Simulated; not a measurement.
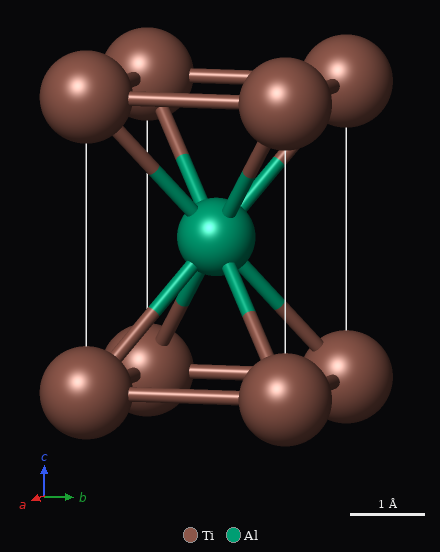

Reference structure: a symmetric starting cell of TiAl. The picture is a ball-and-stick view of the cell of the calculation, seen slightly off an axis.

Level of theory: DFT PBE, scalar-relativistic, plane waves, PAW. Set-up: plane-wave cutoff 420 eV; k-point mesh 12 × 12 × 10; occupations gaussian; smearing width 0.1 eV; no spin polarisation.

Now this is done to it. The cell is strained by +12.1 % along [1 −2 0], +0.8 % along c, −1.5 % along [2 1 0] (volume +11.4 %) and atoms are displaced by 0.06 Å relative to the cell: Al 0.06 Å along +c, Ti 0.06 Å along −c. No relaxation follows. The starting cell wasn't computed here and needn't be at equilibrium, so the pressure needn't be due to the change alone.

Question: What does the calculation give for the changed structure?

Answer: The pressure is −9.4 GPa (not all of it need come from the change, since the unchanged cell can be under pressure at this level too). The principal stresses (compression positive) are −5.4 GPa along [2 1 0], −6.7 GPa along c, −16.1 GPa along [1 −2 0]. The largest forces, 0.53 eV/Å, act on Ti and Al; on the Al atom it points along −c. The forces point straight back along the displacements (cosine −1.00). Among the bonded contacts that change: Al–Ti 2.854 → 2.771 to 3.112 Å, Ti–Ti 2.837 → 2.902 to 3.085 Å, Al–Al 2.837 → 2.902 to 3.085 Å. The space group (tolerance 0.01 Å) goes from P4/mmm (No. 123) to P2 (No. 3).

Drawn alike, the variant:

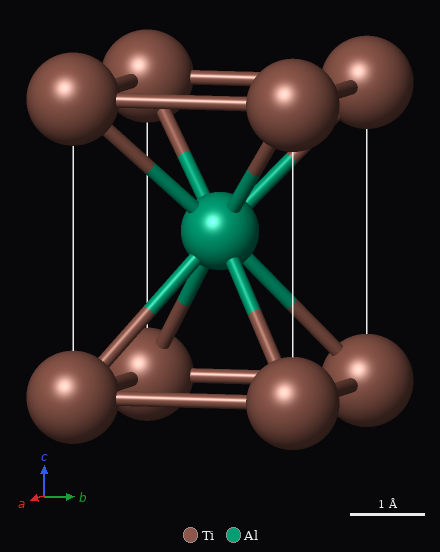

Cost: the PBE single point behind this (2 atoms in its input) took 40 s of wall time on one thread (processor not recorded). The command was `dft run input.yaml --threads 1 --pin off --max-ram 1331MiB --backend cpu --events-out ev --progress --plain --runs-dir out`. The program was a development build.
